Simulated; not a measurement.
**GaP: a failed or faulty run and its cure**

System: GaP (F-43m, 2 atoms in the cell).
Method of run A: DFT, PBE, plane waves, PAW, Ueff = -5 eV on Ga p, no spin polarisation.

The structure derives from an entry of the Crystallography Open Database. Some settings of this run were made unusual or wrong on purpose. Text and figures count atoms from 1; the logs count them from 0 in places.

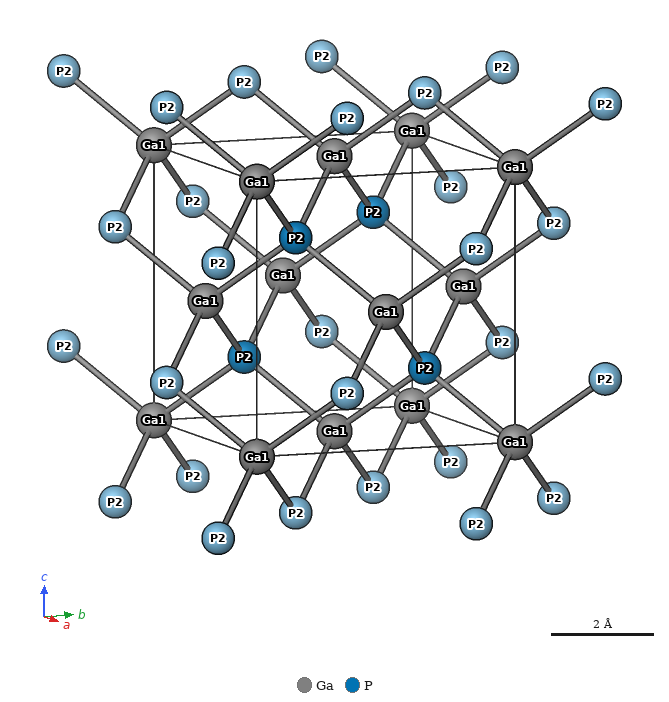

Figure 1. The structure (ball-and-stick view of the cell 4 times as large as that of the calculation, set on its symmetry axes, seen slightly off an axis; neighbours outside the cell are drawn fainter; atoms are numbered from 1 in the order of the input). An atom can appear more than once, as a periodic image. Near neighbours in the periodic cell (some may lie outside the picture): Ga has 4 P at 2.36 Å; P has 4 Ga at 2.36 Å.

Input, run A:
```yaml
crystal:
  lattice:
    - [0.0, 2.7252500963, 2.7252500963]
    - [2.7252500963, 0.0, 2.7252500963]
    - [2.7252500963, 2.7252500963, 0.0]
  atoms:
    - { symbol: Ga, position: [0.0, 0.0, 0.0] }
    - { symbol: P, position: [0.75, 0.75, 0.75] }
basis:
  ecutwfc: 420
  ecutrho_ratio: 4
kpoints:
  mp_grid: { grid: [8, 8, 8] }
hamiltonian:
  xc: pbe
  hubbard: { sites: [{ species: Ga, l: p, u_eff: -5.0 }] }
scf:
  occupations: { method: gaussian, width: 0.05 }
  max_iter: 100
output:
  forces: true
  stress: true
```

Launched with:
```bash
dft run input.yaml --threads 4 --pin off --max-ram 8192MiB --backend cpu --events-out ev --progress --plain --runs-dir out
```

Hardware: 4 threads of Arm Neoverse V2, 24 GiB of memory available, shared host.

Output, shortened to warnings, some set-up lines, iterations and results (run A):
```
Basis set: ecut = 420 eV, 749 PW (Γ), exchange–correlation on 54×54×54 points (8 copies of the dense FFT grid, shifted against one another)
Symmetry: 24 space group operations
k-points: 29 of 512 (time reversal used)
Initial density: superposition of atomic densities (chi_scale 0.1, normalization cell, long waves kept (reshape's long-wave potential 0.00 eV rms))
[...]
SCF iter   1: F=—  HF=-4543.385156 eV  |F-HF|=—  |Δ(HF+E_count)|=         —  Δρ=3.98e-2  dr2=3.92e-1  ethr=2.17e-3  ⟨swp⟩=1.0  Hψ=3088  notcnv=0
SCF iter   2: F=—  HF=-4542.942218 eV  |F-HF|=—  |Δ(HF+E_count)|=   4.43e-1  Δρ=1.97e-2  dr2=1.10e-1  ethr=2.17e-3  ⟨swp⟩=2.0  Hψ=489  notcnv=0
SCF iter   3: F=—  HF=-4542.844693 eV  |F-HF|=—  |Δ(HF+E_count)|=   9.75e-2  Δρ=5.70e-3  dr2=2.16e-2  ethr=6.13e-4  ⟨swp⟩=3.1  Hψ=718  notcnv=0
SCF iter   4: F=—  HF=-4542.836100 eV  |F-HF|=—  |Δ(HF+E_count)|=   8.59e-3  Δρ=8.04e-4  dr2=2.57e-4  ethr=1.20e-4  ⟨swp⟩=2.5  Hψ=754  notcnv=0
SCF iter   5: F=—  HF=-4542.836026 eV  |F-HF|=—  |Δ(HF+E_count)|=   7.43e-5  Δρ=4.72e-4  dr2=5.13e-5  ethr=1.43e-6  ⟨swp⟩=2.3  Hψ=642  notcnv=0
SCF iter   6: F=—  HF=-4542.836049 eV  |F-HF|=—  |Δ(HF+E_count)|=   2.32e-5  Δρ=8.74e-5  dr2=2.12e-6  ethr=2.85e-7  ⟨swp⟩=3.0  Hψ=674  notcnv=0
SCF iter   7: F=-4542.836051 eV  HF=-4542.836051 eV  |F-HF|=4.19e-8  |Δ(HF+E_count)|=   1.91e-6  Δρ=1.00e-5  dr2=2.81e-8  ethr=5.56e-10  ⟨swp⟩=3.9  Hψ=1564  notcnv=0
SCF 1 converged in 7 iterations: F = -4542.836051 eV  dr2 = 2.81e-8
SCF converged after 7 iterations
Free energy (F): -4542.836051 eV
Harris-Foulkes:  -4542.836051 eV  (|F-HF|=4.19e-8)
Internal energy: -4542.836051 eV  (E = F + TS)
E sigma→0 (E₀):  -4542.836051 eV
Fermi energy:    7.515517 eV
--- Per-component energies (eV) ---
  E_band       = -59.431247
  E_kinetic    = 185.476854
  E_local      = -2199.674132  (includes V_loc(G=0)·N_el)
  E_nonlocal   = 458.092659
  E_hartree    = 1017.919490
  E_xc         = -130.439664
  E_vxc        = -118.650094  (∫ρ·V_xc dr)
  E_hubbard    = -3.348225  (on-site DFT+U / exact-exchange correction)
  E_vhub       = -1.651255  (the Hubbard potential's part of the band-sum identity)
  E_paw        = -2558.218032  (= ΣΔE_a)
  E_vpaw       = -418.861276  (= ΣTr[D̂ρ^β])
  E_aug_tail   = -0.000104  (compensation charges beyond the density's cutoff)
  E_ewald      = -1312.644897
  E_smearing   = -0.000000  (= −TS)
  E_closure    = -0.000000  (closes the sum)
  Σ components = -4542.836051   (vs F -4542.836051, Δ=0.00e0)
--- Forces (eV/Å), atoms counted from 1 ---
  atom   1  Ga    -0.00000000     0.00000000    -0.00000000
  atom   2  P      0.00000000     0.00000000    -0.00000000
  max |Σ_I F_I| component: 7.40e-17 eV/Å
--- Stress (GPa, compression-positive) ---
        0.347197      -0.000000       0.000000
        0.000000       0.347197       0.000000
       -0.000000       0.000000       0.347197
  P = ⅓ Tr σ = 0.3472 GPa (3.472 kbar)
Occupation matrices written to [file]
```

Question: Diagnose this run and give a change of the input that cures it.

Answer: A setting was made wrong on purpose: an enormous or negative U (`hamiltonian.hubbard`). Such a U lies far outside the physical range. The program still converged; that alone doesn't make its numbers results for the intended system.

A run of the same system that converges differs from this input as follows (lines with − go, lines with + come):
```diff
-  hubbard: { sites: [{ species: Ga, l: p, u_eff: -5.0 }] }
-  max_iter: 100
+  eigenvalues: true
```

Output, shortened to warnings, some set-up lines, iterations and results (run B):
```
Basis set: ecut = 420 eV, 749 PW (Γ), exchange–correlation on 54×54×54 points (8 copies of the dense FFT grid, shifted against one another)
Symmetry: 24 space group operations
k-points: 29 of 512 (time reversal used)
Initial density: superposition of atomic densities (neutral atoms: chi_scale 0, normalization atom), corrected by the library's trained network
[...]
SCF iter   1: F=—  HF=-4539.548921 eV  |F-HF|=—  |Δ(HF+E_count)|=         —  Δρ=1.57e-3  dr2=1.33e-3  ethr=1.77e-3  ⟨swp⟩=6.2  Hψ=2506  notcnv=0
SCF iter   2: F=—  HF=-4539.548051 eV  |F-HF|=—  |Δ(HF+E_count)|=   8.70e-4  Δρ=1.30e-3  dr2=4.64e-4  ethr=7.41e-6  ⟨swp⟩=2.3  Hψ=923  notcnv=0
SCF iter   3: F=—  HF=-4539.547850 eV  |F-HF|=—  |Δ(HF+E_count)|=   2.01e-4  Δρ=4.33e-4  dr2=5.79e-5  ethr=2.58e-6  ⟨swp⟩=2.2  Hψ=611  notcnv=0
SCF iter   4: F=—  HF=-4539.547891 eV  |F-HF|=—  |Δ(HF+E_count)|=   4.06e-5  Δρ=1.28e-4  dr2=4.36e-6  ethr=3.22e-7  ⟨swp⟩=2.0  Hψ=644  notcnv=0
SCF iter   5: F=—  HF=-4539.547891 eV  |F-HF|=—  |Δ(HF+E_count)|=   8.15e-8  Δρ=3.15e-5  dr2=4.29e-7  ethr=2.42e-8  ⟨swp⟩=2.0  Hψ=638  notcnv=0
SCF iter   6: F=-4539.547891 eV  HF=-4539.547891 eV  |F-HF|=2.13e-8  |Δ(HF+E_count)|=   4.57e-7  Δρ=1.08e-5  dr2=2.87e-8  ethr=5.56e-10  ⟨swp⟩=7.0  Hψ=2021  notcnv=0
SCF 1 converged in 6 iterations: F = -4539.547891 eV  dr2 = 2.87e-8
SCF converged after 6 iterations
Free energy (F): -4539.547891 eV
Harris-Foulkes:  -4539.547891 eV  (|F-HF|=2.13e-8)
Internal energy: -4539.547891 eV  (E = F + TS)
E sigma→0 (E₀):  -4539.547891 eV
Fermi energy:    7.906501 eV
--- Per-component energies (eV) ---
  E_band       = -58.220090
  E_kinetic    = 186.315146
  E_local      = -2200.454436  (includes V_loc(G=0)·N_el)
  E_nonlocal   = 458.831763
  E_hartree    = 1017.548704
  E_xc         = -130.787457
  E_vxc        = -119.039699  (∫ρ·V_xc dr)
  E_paw        = -2558.356610  (= ΣΔE_a)
  E_vpaw       = -418.962786  (= ΣTr[D̂ρ^β])
  E_aug_tail   = -0.000104  (compensation charges beyond the density's cutoff)
  E_ewald      = -1312.644897
  E_smearing   = -0.000000  (= −TS)
  E_closure    = 0.000000  (closes the sum)
  Σ components = -4539.547891   (vs F -4539.547891, Δ=0.00e0)
--- Forces (eV/Å), atoms counted from 1 ---
  atom   1  Ga    -0.00000000     0.00000000    -0.00000000
  atom   2  P      0.00000000    -0.00000000     0.00000000
  max |Σ_I F_I| component: 1.39e-17 eV/Å
--- Stress (GPa, compression-positive) ---
        2.505242      -0.000000      -0.000000
       -0.000000       2.505242       0.000000
       -0.000000       0.000000       2.505242
  P = ⅓ Tr σ = 2.5052 GPa (25.052 kbar)
```

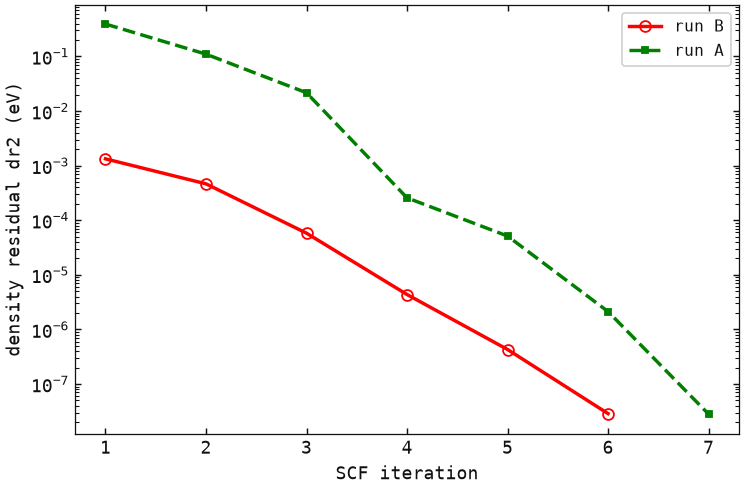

Figure 2. Convergence of the two runs: density residual dr2 against the SCF iteration. Run B takes 6 iterations in all, and run A takes 7.

The two runs side by side:

| quantity | run A | run B |
| --- | --- | --- |
| outcome | converged | converged |
| free energy per atom (eV) | −2271.4180 | −2269.7739 |
| gap on the mesh (eV) | – | 1.64 |
| pressure (GPa) | 0.35 | 2.51 |
| largest force (eV/Å) | 0.000 | 0.000 |
| SCF iterations | 7 | 6 |
| irreducible k-points | 29 | 29 |
| plane waves at Γ | 749 | 749 |
| wall time (shared host) | 0.87 s | 0.91 s |

The total energies belong to different models, so their difference says nothing on which is more stable or more accurate. The pressure goes from 0.35 to 2.51 GPa. The SCF takes 6 iterations against 7. The two runs start from different initial densities, which also moves the count.
